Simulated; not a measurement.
Single-point calculation of Si4C4O (part 2 of 3)

Si4C4O (slab, 9 atoms in the cell); DFT PBEsol, scalar-relativistic, plane waves, PAW, PAW set soft_1, spin-polarised; cutoff 420 eV, 9×6×1 k-mesh, Gaussian smearing of 0.05 eV, collinear spins. The structure derives from an entry of the Crystallography Open Database.

Geometry of the input (Å; fractional positions):
```
3.0807  0.0000  0.0000
0.0000  4.3568  0.0000
0.0000  0.0000  21.6130
Si 0.5000  0.5000  0.1851
C  0.0000  0.2500  0.1851
Si 0.0000  0.0000  0.2563
C  0.5000  0.7500  0.2563
Si 0.5000  0.4973  0.3303
C  0.0000  0.2558  0.3290
Si 0.0000  0.9499  0.3872
C  0.5000  0.7538  0.3985
O  1.0000  1.2538  0.5128
```

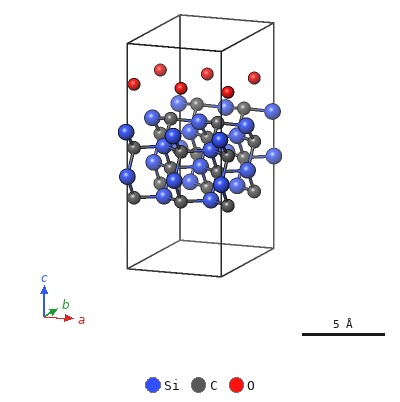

Figure 1. The input geometry (ball-and-stick view of the 2 × 2 repeat of the cell, with the vacuum cut short, seen slightly off an axis). An atom can appear more than once, as a periodic image.

Output, continued:
```
SCF iter   1: F=—  HF=-4033.001771 eV  |F-HF|=—  |Δ(HF+E_count)|=         —  Δρ=4.36e-2 (↑4.16e-2 ↓4.36e-2)  dr2=3.08e1  dr2_m=1.37e-1  M=2.000 μB ∫|m|=2.094 μB  β_m=1.00  ethr=3.10e-3  p=-0.000 e·Å  D=-1.59e-8 V/Å  ΔV_dip=0.00 eV  dr2_dipole=1.71e-2  V_vac-E_F(+/−)=7.69/7.69 eV  ⟨swp⟩=9.9  Hψ=8455  notcnv=0  defer=24
efield: sawtooth ramp at fractional position 0.8289 (placed from the atoms, in the widest stretch of the axis that holds none; the zero of the levels goes with the place), width 0.0400; the density the first Hamiltonian is built on has a dipole p = -0.000 e·Å; the dipole correction subtracts the counter field D = -1.59e-8 V/Å, which shifts the + side's vacuum level by +0.00 eV against the − side's; the planar-averaged density in the ramp window peaks in size at 3.5e-7 e/Å³
preconditioner: auto → LDOS  [metal: Δε(μ)=0.017 eV  Ē_g=11.554 eV  σ=0.050 eV  W_gap=0.18  n_scr=30 (ndim 8)  ℏωp=13.4 eV  f_vac=0.539  D(μ)=6.82/eV (n_scr^D=42)]
spin=Collinear: LDOS preconditioning applied to the charge; magnetization (m = ρ↑ − ρ↓) channel mixes plain (no charge-response kernel on spin).
SCF iter   2: F=—  HF=-4025.947686 eV  |F-HF|=—  |Δ(HF+E_count)|=    7.05e0  Δρ=2.10e-2 (↑1.87e-2 ↓2.10e-2)  dr2=9.96e0  dr2_m=5.46e-2  M=2.224 μB ∫|m|=2.328 μB  β_m=1.00  ethr=3.10e-3  p=-0.224 e·Å  D=-1.40e-1 V/Å  ΔV_dip=3.03 eV  dr2_dipole=2.27e0  V_vac-E_F(+/−)=7.89/4.86 eV  ⟨swp⟩=5.5  Hψ=3428  notcnv=0  defer=168  κ⁻¹=1.0e0(r=1)
SCF iter   3: F=—  HF=-4024.966612 eV  |F-HF|=—  |Δ(HF+E_count)|=   9.81e-1  Δρ=1.27e-2 (↑1.27e-2 ↓1.22e-2)  dr2=4.29e0  dr2_m=1.83e-2  M=2.061 μB ∫|m|=2.249 μB  β_m=0.30  ethr=3.10e-3  p=-0.213 e·Å  D=-1.33e-1 V/Å  ΔV_dip=2.87 eV  dr2_dipole=1.02e0  V_vac-E_F(+/−)=7.80/4.93 eV  ⟨swp⟩=2.8  Hψ=2198  notcnv=0  defer=171  κ⁻¹=8.2e-2(r=2)
SCF iter   4: F=—  HF=-4024.427904 eV  |F-HF|=—  |Δ(HF+E_count)|=   5.39e-1  Δρ=9.36e-3 (↑6.71e-3 ↓9.36e-3)  dr2=3.69e-1  dr2_m=1.11e-1  M=1.975 μB ∫|m|=2.093 μB  β_m=0.30  ethr=3.10e-3  p=-0.186 e·Å  D=-1.16e-1 V/Å  ΔV_dip=2.51 eV  dr2_dipole=1.38e-2  V_vac-E_F(+/−)=7.78/5.27 eV  ⟨swp⟩=2.9  Hψ=2133  notcnv=0  defer=167  κ⁻¹=5.4e-3(r=3)
SCF iter   5: F=—  HF=-4024.442492 eV  |F-HF|=—  |Δ(HF+E_count)|=   1.46e-2  Δρ=1.07e-2 (↑4.57e-3 ↓1.07e-2)  dr2=4.19e-1  dr2_m=1.30e-1  M=1.915 μB ∫|m|=2.051 μB  β_m=0.30  ethr=9.70e-4  p=-0.180 e·Å  D=-1.12e-1 V/Å  ΔV_dip=2.43 eV  dr2_dipole=1.06e-1  V_vac-E_F(+/−)=7.75/5.33 eV  ⟨swp⟩=1.8  Hψ=1482  notcnv=0  defer=171  κ⁻¹=4.1e-3(r=4)
SCF iter   6: F=—  HF=-4024.472040 eV  |F-HF|=—  |Δ(HF+E_count)|=   2.95e-2  Δρ=8.64e-3 (↑2.96e-3 ↓8.64e-3)  dr2=2.84e-1  dr2_m=6.62e-2  M=1.967 μB ∫|m|=2.113 μB  β_m=1.00  ethr=9.70e-4  p=-0.195 e·Å  D=-1.21e-1 V/Å  ΔV_dip=2.63 eV  dr2_dipole=4.57e-2  V_vac-E_F(+/−)=7.82/5.20 eV  ⟨swp⟩=1.5  Hψ=990  notcnv=0  defer=171  κ⁻¹=2.7e-4(r=5)
SCF iter   7: F=—  HF=-4024.492660 eV  |F-HF|=—  |Δ(HF+E_count)|=   2.06e-2  Δρ=3.68e-3 (↑3.29e-3 ↓3.68e-3)  dr2=1.88e-1  dr2_m=4.95e-3  M=2.000 μB ∫|m|=2.192 μB  β_m=1.00  ethr=7.48e-4  p=-0.206 e·Å  D=-1.28e-1 V/Å  ΔV_dip=2.77 eV  dr2_dipole=5.48e-2  V_vac-E_F(+/−)=7.94/5.17 eV  ⟨swp⟩=2.0  Hψ=1765  notcnv=0  defer=183  κ⁻¹=2.3e-4(r=6)
SCF iter   8: F=—  HF=-4024.494417 eV  |F-HF|=—  |Δ(HF+E_count)|=   1.76e-3  Δρ=3.39e-3 (↑2.84e-3 ↓3.39e-3)  dr2=7.87e-2  dr2_m=1.55e-2  M=2.000 μB ∫|m|=2.258 μB  β_m=1.00  ethr=4.93e-4  p=-0.218 e·Å  D=-1.36e-1 V/Å  ΔV_dip=2.93 eV  dr2_dipole=3.48e-3  V_vac-E_F(+/−)=8.00/5.06 eV  ⟨swp⟩=2.0  Hψ=1125  notcnv=0  defer=186  κ⁻¹=2.2e-4(r=7)
SCF iter   9: F=—  HF=-4024.497736 eV  |F-HF|=—  |Δ(HF+E_count)|=   3.32e-3  Δρ=2.82e-3 (↑9.53e-4 ↓2.82e-3)  dr2=1.17e-1  dr2_m=4.80e-3  M=2.000 μB ∫|m|=2.239 μB  β_m=0.30  ethr=2.07e-4  p=-0.197 e·Å  D=-1.23e-1 V/Å  ΔV_dip=2.66 eV  dr2_dipole=5.28e-2  V_vac-E_F(+/−)=7.80/5.14 eV  ⟨swp⟩=2.4  Hψ=1957  notcnv=0  defer=185  κ⁻¹=2.6e-5(r=8)
SCF iter  10: F=—  HF=-4024.502247 eV  |F-HF|=—  |Δ(HF+E_count)|=   4.51e-3  Δρ=3.30e-3 (↑8.05e-4 ↓3.30e-3)  dr2=2.10e-1  dr2_m=5.90e-3  M=2.000 μB ∫|m|=2.237 μB  β_m=0.30  ethr=2.07e-4  p=-0.198 e·Å  D=-1.23e-1 V/Å  ΔV_dip=2.66 eV  dr2_dipole=9.91e-2  V_vac-E_F(+/−)=7.78/5.11 eV  ⟨swp⟩=1.6  Hψ=1128  notcnv=0  defer=185  κ⁻¹=6.0e-5(r=8)
SCF iter  11: F=—  HF=-4024.508621 eV  |F-HF|=—  |Δ(HF+E_count)|=   6.37e-3  Δρ=4.67e-3 (↑1.16e-3 ↓4.67e-3)  dr2=4.44e-1  dr2_m=9.21e-3  M=2.000 μB ∫|m|=2.233 μB  β_m=0.30  ethr=2.07e-4  p=-0.198 e·Å  D=-1.24e-1 V/Å  ΔV_dip=2.67 eV  dr2_dipole=1.99e-1  V_vac-E_F(+/−)=7.77/5.10 eV  ⟨swp⟩=1.0  Hψ=975  notcnv=0  defer=185  κ⁻¹=3.2e-5(r=8)
SCF iter  12: F=—  HF=-4024.525492 eV  |F-HF|=—  |Δ(HF+E_count)|=   1.69e-2  Δρ=6.98e-3 (↑1.82e-3 ↓6.98e-3)  dr2=1.07e0  dr2_m=1.91e-2  M=2.000 μB ∫|m|=2.226 μB  β_m=0.30  ethr=2.07e-4  p=-0.190 e·Å  D=-1.18e-1 V/Å  ΔV_dip=2.56 eV  dr2_dipole=4.82e-1  V_vac-E_F(+/−)=7.70/5.14 eV  ⟨swp⟩=1.8  Hψ=1040  notcnv=0  defer=185  κ⁻¹=8.9e-5(r=8)
SCF iter  13: F=—  HF=-4024.538481 eV  |F-HF|=—  |Δ(HF+E_count)|=   1.30e-2  Δρ=7.43e-3 (↑2.74e-3 ↓7.43e-3)  dr2=1.52e0  dr2_m=1.58e-2  M=2.000 μB ∫|m|=2.225 μB  β_m=0.30  ethr=2.07e-4  p=-0.188 e·Å  D=-1.17e-1 V/Å  ΔV_dip=2.54 eV  dr2_dipole=6.91e-1  V_vac-E_F(+/−)=7.70/5.16 eV  ⟨swp⟩=1.0  Hψ=975  notcnv=0  defer=185  κ⁻¹=4.2e-5(r=8)
SCF iter  14: F=—  HF=-4024.548503 eV  |F-HF|=—  |Δ(HF+E_count)|=   1.00e-2  Δρ=7.38e-3 (↑3.71e-3 ↓7.38e-3)  dr2=1.84e0  dr2_m=1.03e-2  M=2.000 μB ∫|m|=2.226 μB  β_m=0.30  ethr=2.07e-4  p=-0.189 e·Å  D=-1.18e-1 V/Å  ΔV_dip=2.55 eV  dr2_dipole=8.36e-1  V_vac-E_F(+/−)=7.72/5.16 eV  ⟨swp⟩=1.4  Hψ=1083  notcnv=0  defer=185  κ⁻¹=3.3e-5(r=8)
SCF iter  15: F=—  HF=-4024.563699 eV  |F-HF|=—  |Δ(HF+E_count)|=   1.52e-2  Δρ=7.61e-3 (↑4.59e-3 ↓7.61e-3)  dr2=2.25e0  dr2_m=7.56e-3  M=2.000 μB ∫|m|=2.225 μB  β_m=1.20  ethr=2.07e-4  p=-0.187 e·Å  D=-1.17e-1 V/Å  ΔV_dip=2.52 eV  dr2_dipole=1.02e0  V_vac-E_F(+/−)=7.69/5.17 eV  ⟨swp⟩=1.1  Hψ=1145  notcnv=0  defer=176
Mixer restart at iter 15: flushing history
spin-set hold released at iteration 15 (site moments' squared step at or under half its running peak, from the soft ceiling on): the magnetisation degrees of freedom join the quasi-Newton model from the next iteration; the mixer history was flushed
SCF iter  16: F=—  HF=-4024.505172 eV  |F-HF|=—  |Δ(HF+E_count)|=   5.85e-2  Δρ=5.59e-3 (↑5.59e-3 ↓4.04e-3)  dr2=1.47e0  dr2_m=2.62e-3  M=2.000 μB ∫|m|=2.272 μB  β_m=0.49  ethr=2.07e-4  p=-0.203 e·Å  D=-1.27e-1 V/Å  ΔV_dip=2.74 eV  dr2_dipole=6.82e-1  V_vac-E_F(+/−)=7.84/5.10 eV  ⟨swp⟩=1.9  Hψ=1198  notcnv=0  defer=176
density mixer auto → msr1: a metal under ldos (density of states about μ 1.07 of a free-electron gas's, 30 screened modes)
SCF iter  17: F=—  HF=-4024.443575 eV  |F-HF|=—  |Δ(HF+E_count)|=   6.16e-2  Δρ=1.10e-2 (↑5.23e-3 ↓1.10e-2)  dr2=4.54e-1  dr2_m=1.71e-1  M=2.000 μB ∫|m|=2.468 μB  β_m=0.66  ethr=2.07e-4  p=-0.247 e·Å  D=-1.54e-1 V/Å  ΔV_dip=3.33 eV  dr2_dipole=1.84e-1  V_vac-E_F(+/−)=8.15/4.82 eV  ⟨swp⟩=3.4  Hψ=2186  notcnv=0  defer=163
SCF iter  18: F=—  HF=-4024.483839 eV  |F-HF|=—  |Δ(HF+E_count)|=   4.03e-2  Δρ=5.08e-3 (↑2.70e-3 ↓5.08e-3)  dr2=5.77e-2  dr2_m=3.84e-2  M=2.000 μB ∫|m|=2.363 μB  β_m=0.72  ethr=2.07e-4  p=-0.221 e·Å  D=-1.38e-1 V/Å  ΔV_dip=2.98 eV  dr2_dipole=1.25e-2  V_vac-E_F(+/−)=7.96/4.98 eV  ⟨swp⟩=2.5  Hψ=1972  notcnv=0  defer=163
SCF iter  19: F=—  HF=-4024.498676 eV  |F-HF|=—  |Δ(HF+E_count)|=   1.48e-2  Δρ=1.15e-3 (↑8.17e-4 ↓1.15e-3)  dr2=1.59e-3  dr2_m=2.23e-3  M=2.000 μB ∫|m|=2.296 μB  β_m=0.80  ethr=1.52e-4  p=-0.206 e·Å  D=-1.29e-1 V/Å  ΔV_dip=2.78 eV  dr2_dipole=1.01e-4  V_vac-E_F(+/−)=7.83/5.05 eV  ⟨swp⟩=2.1  Hψ=1881  notcnv=0  defer=169
SCF iter  20: F=—  HF=-4024.500489 eV  |F-HF|=—  |Δ(HF+E_count)|=   1.81e-3  Δρ=4.74e-4 (↑2.37e-4 ↓4.74e-4)  dr2=3.97e-3  dr2_m=1.81e-4  M=2.000 μB ∫|m|=2.273 μB  β_m=0.80  ethr=4.20e-6  p=-0.201 e·Å  D=-1.25e-1 V/Å  ΔV_dip=2.71 eV  dr2_dipole=1.43e-3  V_vac-E_F(+/−)=7.80/5.09 eV  ⟨swp⟩=2.3  Hψ=2024  notcnv=0  defer=169
SCF iter  21: F=—  HF=-4024.500389 eV  |F-HF|=—  |Δ(HF+E_count)|=   1.00e-4  Δρ=2.18e-4 (↑9.22e-5 ↓2.18e-4)  dr2=3.70e-4  dr2_m=3.34e-5  M=2.000 μB ∫|m|=2.268 μB  β_m=0.75  ethr=4.20e-6  p=-0.202 e·Å  D=-1.26e-1 V/Å  ΔV_dip=2.72 eV  dr2_dipole=1.01e-4  V_vac-E_F(+/−)=7.80/5.08 eV  ⟨swp⟩=2.3  Hψ=1545  notcnv=0  defer=169
SCF iter  22: F=—  HF=-4024.500403 eV  |F-HF|=—  |Δ(HF+E_count)|=   1.47e-5  Δρ=8.65e-5 (↑2.68e-5 ↓8.65e-5)  dr2=2.33e-5  dr2_m=7.42e-6  M=2.000 μB ∫|m|=2.264 μB  β_m=0.79  ethr=9.74e-7  p=-0.202 e·Å  D=-1.26e-1 V/Å  ΔV_dip=2.72 eV  dr2_dipole=7.35e-6  V_vac-E_F(+/−)=7.80/5.08 eV  ⟨swp⟩=2.5  Hψ=1716  notcnv=0  defer=169
SCF iter  23: F=—  HF=-4024.500414 eV  |F-HF|=—  |Δ(HF+E_count)|=   1.07e-5  Δρ=7.39e-5 (↑2.08e-5 ↓7.39e-5)  dr2=6.73e-5  dr2_m=4.24e-6  M=2.000 μB ∫|m|=2.261 μB  β_m=0.79  ethr=6.14e-8  p=-0.202 e·Å  D=-1.26e-1 V/Å  ΔV_dip=2.72 eV  dr2_dipole=3.13e-5  V_vac-E_F(+/−)=7.80/5.08 eV  ⟨swp⟩=2.0  Hψ=1778  notcnv=0  defer=169
SCF iter  24: F=—  HF=-4024.500417 eV  |F-HF|=—  |Δ(HF+E_count)|=   2.92e-6  Δρ=3.74e-5 (↑9.44e-6 ↓3.74e-5)  dr2=1.89e-5  dr2_m=1.08e-6  M=2.000 μB ∫|m|=2.259 μB  β_m=0.83  ethr=6.14e-8  p=-0.202 e·Å  D=-1.26e-1 V/Å  ΔV_dip=2.72 eV  dr2_dipole=9.28e-6  V_vac-E_F(+/−)=7.80/5.08 eV  ⟨swp⟩=2.4  Hψ=1690  notcnv=0  defer=169
SCF iter  25: F=—  HF=-4024.500417 eV  |F-HF|=—  |Δ(HF+E_count)|=   3.18e-7  Δρ=6.41e-6 (↑5.40e-6 ↓6.41e-6)  dr2=1.30e-6  dr2_m=3.04e-8  M=2.000 μB ∫|m|=2.257 μB  β_m=0.75  ethr=4.98e-8  p=-0.202 e·Å  D=-1.26e-1 V/Å  ΔV_dip=2.72 eV  dr2_dipole=3.33e-7  V_vac-E_F(+/−)=7.80/5.08 eV  ⟨swp⟩=1.0  Hψ=1002  notcnv=0  defer=170
SCF iter  26: F=—  HF=-4024.500417 eV  |F-HF|=—  |Δ(HF+E_count)|=   6.16e-8  Δρ=4.05e-6 (↑3.22e-6 ↓4.05e-6)  dr2=1.28e-7  dr2_m=2.35e-8  M=2.000 μB ∫|m|=2.257 μB  β_m=0.88  ethr=3.41e-9  p=-0.202 e·Å  D=-1.26e-1 V/Å  ΔV_dip=2.72 eV  dr2_dipole=3.03e-8  V_vac-E_F(+/−)=7.80/5.08 eV  ⟨swp⟩=2.4  Hψ=1751  notcnv=0  defer=170
iter 27 met the thresholds in force, and the SCF goes on: an eigenvalue changes by 2.67 meV, over its tolerance of 0.50 meV (output.eigenvalues, Limitations)
SCF iter  27: F=-4024.500418 eV  HF=-4024.500418 eV  |F-HF|=1.67e-8  |Δ(HF+E_count)|=   1.67e-7  Δρ=2.06e-6 (↑1.09e-6 ↓2.06e-6)  dr2=1.91e-8  dr2_m=4.72e-9  M=2.000 μB ∫|m|=2.257 μB  β_m=0.94  ethr=2.63e-10  p=-0.202 e·Å  D=-1.26e-1 V/Å  ΔV_dip=2.72 eV  dr2_dipole=3.24e-9  V_vac-E_F(+/−)=7.80/5.08 eV  ⟨swp⟩=26.4  Hψ=12467  notcnv=0
iter 28 met the thresholds in force, and the SCF goes on: an eigenvalue changes by 1.81 meV, over its tolerance of 0.50 meV (output.eigenvalues, Limitations)
SCF iter  28: F=-4024.500418 eV  HF=-4024.500418 eV  |F-HF|=4.52e-9  |Δ(HF+E_count)|=   2.54e-8  Δρ=8.38e-7 (↑6.13e-7 ↓8.38e-7)  dr2=5.98e-9  dr2_m=6.71e-10  M=2.000 μB ∫|m|=2.257 μB  β_m=1.00  ethr=5.03e-11  p=-0.202 e·Å  D=-1.26e-1 V/Å  ΔV_dip=2.72 eV  dr2_dipole=1.03e-9  V_vac-E_F(+/−)=7.80/5.08 eV  ⟨swp⟩=10.8  Hψ=8403  notcnv=0
Mixer restart at iter 28: flushing history
SCF iter  29: F=-4024.500413 eV  HF=-4024.500418 eV  |F-HF|=5.02e-6  |Δ(HF+E_count)|=   1.26e-7  Δρ=9.85e-6 (↑1.69e-6 ↓9.85e-6)  dr2=3.39e-6  dr2_m=6.01e-8  M=2.000 μB ∫|m|=2.257 μB  β_m=1.00  ethr=1.57e-11  p=-0.202 e·Å  D=-1.26e-1 V/Å  ΔV_dip=2.72 eV  dr2_dipole=1.75e-6  V_vac-E_F(+/−)=7.80/5.08 eV  ⟨swp⟩=3.2  Hψ=2177  notcnv=0  κ⁻¹=1.0e0(r=1)
SCF iter  30: F=-4024.500417 eV  HF=-4024.500418 eV  |F-HF|=1.31e-7  |Δ(HF+E_count)|=   1.10e-7  Δρ=3.09e-6 (↑7.50e-7 ↓3.09e-6)  dr2=1.11e-7  dr2_m=4.40e-9  M=2.000 μB ∫|m|=2.257 μB  β_m=1.00  ethr=1.57e-11  p=-0.202 e·Å  D=-1.26e-1 V/Å  ΔV_dip=2.72 eV  dr2_dipole=3.06e-8  V_vac-E_F(+/−)=7.80/5.08 eV  ⟨swp⟩=3.1  Hψ=1959  notcnv=0  κ⁻¹=2.9e-3(r=2)
SCF iter  31: F=-4024.500418 eV  HF=-4024.500418 eV  |F-HF|=5.04e-8  |Δ(HF+E_count)|=   2.74e-9  Δρ=1.44e-6 (↑5.09e-7 ↓1.44e-6)  dr2=4.91e-8  dr2_m=8.15e-10  M=2.000 μB ∫|m|=2.257 μB  ethr=1.57e-11  p=-0.202 e·Å  D=-1.26e-1 V/Å  ΔV_dip=2.72 eV  dr2_dipole=4.46e-9  V_vac-E_F(+/−)=7.80/5.08 eV  ⟨swp⟩=12.0  Hψ=7774  notcnv=0
SCF 1 converged in 31 iterations: F = -4024.500418 eV  dr2 = 4.91e-8
  greatest PAW one-centre occupation: 0.892 electrons in one spin orbital (limit 2), on the O atom at site 8 (counted from 0), in its partial waves of l = 0
WARN: The output density's exchange-correlation potential varies sharply where the density is thin. Do not read a vacuum level from v_tot or v_xc, or from such a field of the output density. On a cell that repeats whose density bears no net charge and no dipole along the vacuum's axis use v_es (v_loc + v_h of the components); under efield.dipole_correction with no amplitude use v_es + v_field, which holds any external_charges[].barrier, or the levels of the report's work_function block, which leave it out; under a non-zero efield.amplitude the vacuum is tilted and has no level; on a cell that repeats and bears such a dipole with no correction it is tilted too, and efield.dipole_correction with no amplitude gives each side of its ramp a level where efield: is served; in a cell that repeats whose density bears a net charge (total_charge, or a fill off its count) it is curved and has none; of a slab under crystal.periodic whose density bears no net charge use v_es, which has a level on each side, short of where the two are joined; of another it falls or rises all the way out and has none; of a slab beside external_charges read slab_vacuum_level instead, which it has where they leave it neutral. The grid or the basis barely resolves most such structure, and the values can differ between equally converged runs; as a rule a tighter scf.convergence.dr2_threshold does not remove it. Where the density itself ripples (under the LDA too) a higher basis.ecutwfc lessens it. The files hold the spikes' plane waves up to the density's cutoff. Files: v_tot_of_output_density and the like, and their columns of v_z.tsv (output.write_potential); v_xc_of_output_density and the like, and their columns of v_comp_z.tsv (output.write_potential_components). Measured: with its Gaussian average of σ = 0.25 Å subtracted twice, the exchange-correlation potential is over 0.1 eV at 996 of the grid points where the equally averaged density (valence and model cores) is under 1e-3 e/Å³, and 0.789 eV at the most among them, at an averaged density of 9.5e-4 e/Å³. The input density's (outcome.potential() and, of a run that writes arrays, v_tot and v_xc) is over 0.1 eV, so measured, at 941 points of its own thin density, 0.788 eV at the most. See output.write_potential in the manual, Limitations
SCF converged after 31 iterations
an eigenvalue changed by more than its tolerance at an iteration that met the thresholds in force, so the SCF went on 2 times, its first undamped step at iteration 28: the last check found none over its tolerance
Magnetization: 2.0000 μB (20.0000 up, 18.0000 down)
Absolute magnetization: 2.2577 μB (∫|ρ↑−ρ↓|, with the PAW one-centre terms)
Spin contamination: 0.0444 ħ² per cell (⟨S²⟩ above its minimum at these occupations)
```

The PBEsol single point behind this (9 atoms in its input) needed 2.9 min of wall time on one thread of Arm Neoverse N1, with a peak memory of 0.6 GiB. Launch command: `dft run input.yaml --threads 1 --pin off --max-ram 3072MiB --backend cpu --events-out ev --progress --plain --runs-dir out`. The host was shared with other jobs. The program was a development build.
